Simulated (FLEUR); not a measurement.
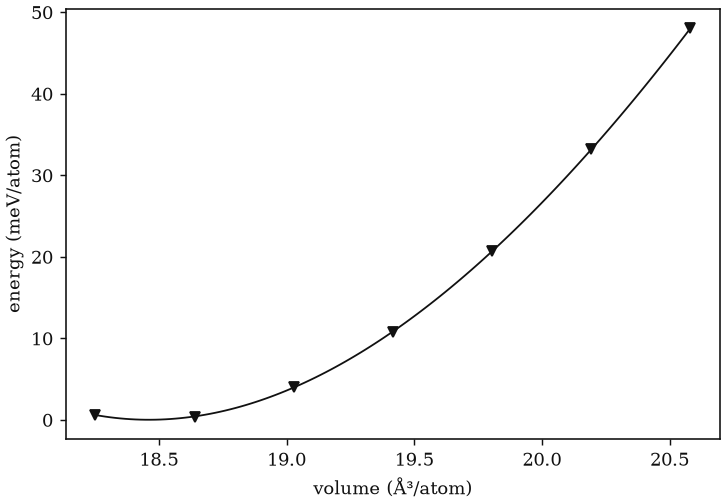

The picture above shows the energy against volume for Ge, space group Fmmm (No. 69).

Cell as given: a = 5.873 Å, b = 5.752 Å, c = 3.905 Å, α = 72.06°, β = 68.71°, γ = 39.23°; 4 atoms.

How it was computed, with FLEUR MaX-R8.1 (later development tree): all-electron LAPW DFT, no spin polarisation; energies at scaled volumes of the given cell, shape and fractions fixed, counted from the fit's minimum, third-order Birch-Murnaghan fit. Level: PBEsol.

- k mesh: 7×7×7
- occupations: Fermi–Dirac
- smearing width: 0.05 eV
- potentials: all electron
- program settings: basis FLAPW, kmax 4.41 1/bohr

The numbers behind the figure:

| volume (Å³/atom) | energy (meV/atom) |
| --- | --- |
| 18.25 | 0.58 |
| 18.64 | 0.40 |
| 19.03 | 3.98 |
| 19.42 | 10.83 |
| 19.80 | 20.68 |
| 20.19 | 33.19 |
| 20.58 | 48.05 |

Limits of the calculation: the atomic fractions, and in a volume scan the shape, are frozen while scaling, which makes layered, chain and framework solids too stiff.
